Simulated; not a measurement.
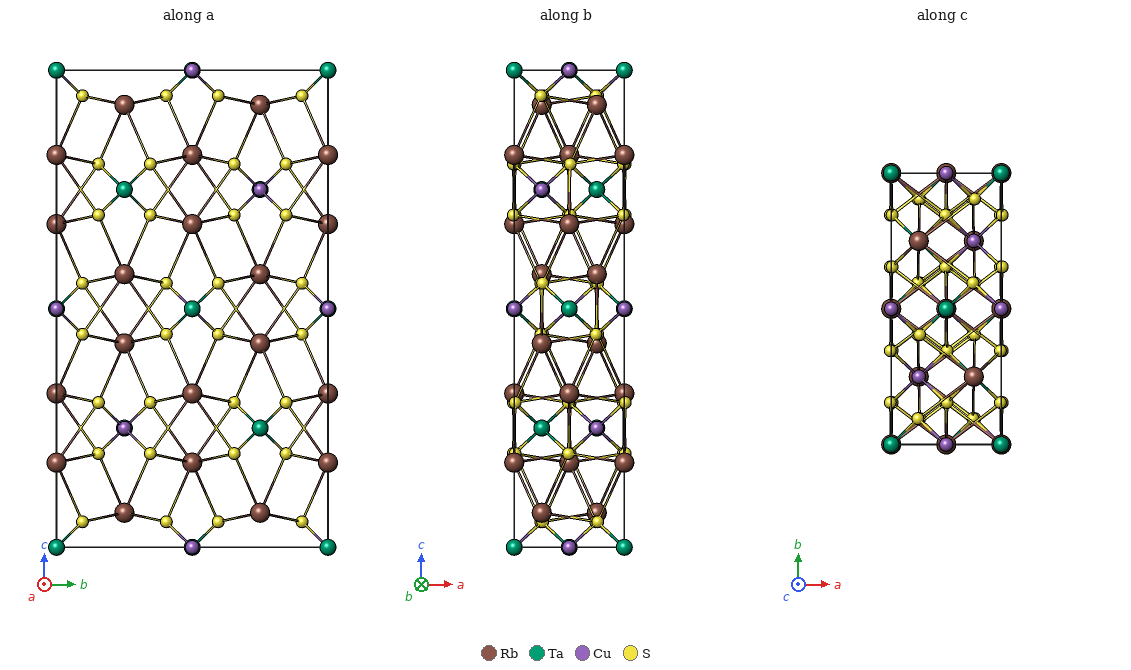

Shown here is a ball-and-stick view of the crystal, taken along the a axis, along the b axis and along the c axis. Atoms at the boundary of the conventional unit cell (the box) are drawn once for each face, edge or corner they touch.

Cell dimensions are a = 5.61 Å, b = 13.84 Å, c = 24.33 Å, α = 90.00°, β = 90.00°, γ = 90.00°.

The composition is Rb2TaCuS4.

**What kind of lattice is this?**

Face-centred orthorhombic.

**What are the neighbours of Cu?**

Each Cu has four S in a tetrahedral arrangement at about 2.4 Å. Some metal-metal contacts may not be counted.

**How many neighbours does S have, and of what kind?**

Each S has four Rb, one Ta and one Cu (about 3.5 to 3.7 Å to Rb, 2.3 Å to Ta, 2.4 Å to Cu).

**How far does the bonding extend?**

With all bonds counted the structure is a three-dimensional framework. Leaving out the bonds to Rb, what remains is TaCuS4 chains along [100].

The starting point was a structure listed in the Materials Project. Earlier steps of the study may have refined or changed the cell and positions. A calculation with the program used it as input.

The run behind this (16 atoms in its input) took 4.5 min of wall time on one thread of Intel Xeon 6975P-C (Granite Rapids), with a peak memory of 2.6 GiB. Launch command: `dft run input.yaml --threads 1 --pin off --max-ram 3072MiB --backend cpu --events-out ev --progress --plain --runs-dir out`. The host was shared, so the time is rough. The program was a development build.
